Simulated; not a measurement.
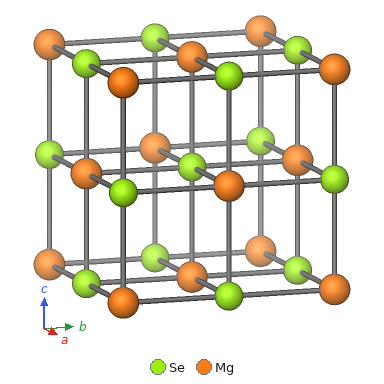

System: MgSe, space group Fm-3m (No. 225). The picture shows the conventional cell.

Starting cell:
```yaml
crystal:
  lattice:
    - [0.00000, 2.72550, 2.72550]
    - [2.72550, 0.00000, 2.72550]
    - [2.72550, 2.72550, 0.00000]
  atoms:
    - { symbol: Se, position: [0.50000, 0.50000, 0.50000] }
    - { symbol: Mg, position: [0.00000, 0.00000, 0.00000] }
```

Method: plane-wave DFT, no spin polarisation; energies at scaled volumes of the given cell, shape and fractions fixed, counted from the fit's minimum, third-order Birch-Murnaghan fit. Level: PBEsol with D4.

```json
{"setting": "k mesh", "value": "8×8×8"}
{"setting": "occupations", "value": "cold smearing"}
{"setting": "smearing width", "value": "0.15 eV"}
{"setting": "potentials", "value": "PseudoDojo PBEsol"}
{"setting": "wave cutoff", "value": "1170 eV"}
{"setting": "density cutoff", "value": "4680 eV"}
```

What does the calculation give for the energy against volume? The volume takes the values 19.03, 19.44, 19.84, 20.25, 20.65, 21.06, 21.46 Å³/atom.

A third-order Birch–Murnaghan fit gives V0 = 19.84 Å³/atom, B0 = 67.7 GPa and B′ = 4.1. The energy is 7.46 meV/atom at volume 19.03 Å³/atom and 24.45 meV/atom at 21.46 Å³/atom; the lowest computed point is at volume 19.84 Å³/atom (0.00 meV/atom).

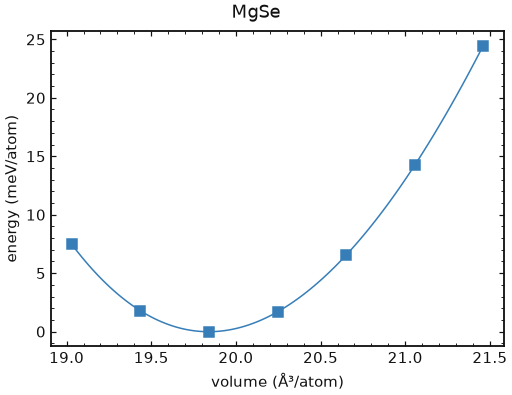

The PBEsol+D4 equation of state behind this (2 atoms in its input) took 16 s on 2 threads of Arm Neoverse V1. The host was shared with other jobs. The program was a development build.
